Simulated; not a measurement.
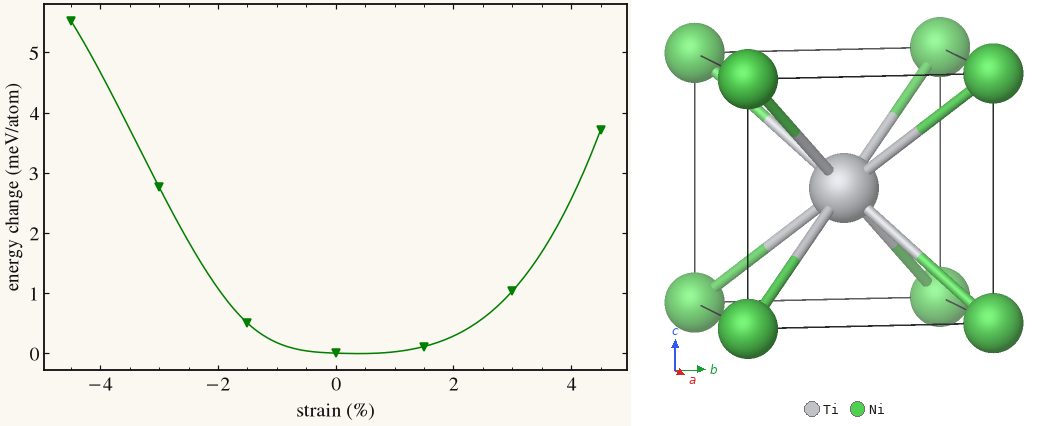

How it was computed, with an electronic-structure code: energy, stress and cell of a relaxed crystal along a series of strains, atoms and what the cell freedom names relaxed within the symmetry; plane waves with PAW datasets, Γ-centred k mesh; energies extrapolated to zero smearing. Level: r2SCAN, no spin polarisation.

- wave cutoff: 500 eV
- k mesh: 18×18×18
- occupations: Gaussian
- smearing width: 0.1 eV
- strain kind: uniaxial along c
- cell freedom: lengths a and b free, angles held

Cell as given: a = 2.989 Å, b = 2.989 Å, c = 2.989 Å, α = 90.00°, β = 90.00°, γ = 90.00°; 2 atoms.

Figure. Energy change against strain for TiNi, space group Pm-3m (No. 221). The cell is drawn beside the plot.

The energy change is 5.53 meV/atom at strain −4.5 % and 3.71 meV/atom at 4.5 %; the lowest computed point is at strain 0.0 % (0.00 meV/atom), and no other minimum shows. The solid is metallic at every point.

Limits of the calculation: given cell holds a small stress on this mesh; no spin polarisation, a magnetic state may lie lower.

Wall times with 2 atoms in the input: r2SCAN single point, 14 s; r2SCAN cell relaxation (6 runs), 2.1 to 3.3 min each. They ran on one thread of Arm Neoverse V2. Each time covers all that its run computed. The hosts were shared with other jobs. The program was a development build.
